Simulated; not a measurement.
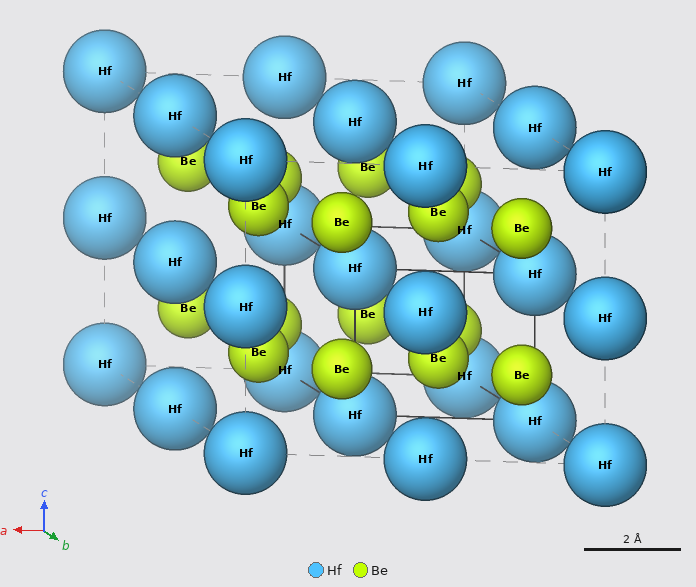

This spheres-only model is shown from a general direction. Solid lines give the conventional unit cell, repeated here 2×2×2 times. Cell: a = 3.780 Å, b = 3.780 Å, c = 3.170 Å, α = 90.00°, β = 90.00°, γ = 120.00°.

Describe the crystal.

- The material is HfBe2.
- Space group P6/mmm (No. 191), lattice primitive hexagonal.
- Among the common structure types it is AlB₂ type.
- In the cell are 1 Hf, 2 Be, which makes 1 formula unit.
- The neighbours of Hf are twelve Be at about 2.7 Å. Each Be atom has six Hf and three Be (about 2.7 Å to Hf, 2.2 Å to Be) around it. Some metal-metal contacts may not be counted.

The model was built from a structure listed in the Materials Project. Earlier steps of the study may have refined or changed the cell and positions. It was run through an electronic-structure code as a DFT input.

The run behind this (3 atoms in its input) needed 73 s of wall time on one thread of Arm Neoverse V2. The host was shared, and the program was a development build.
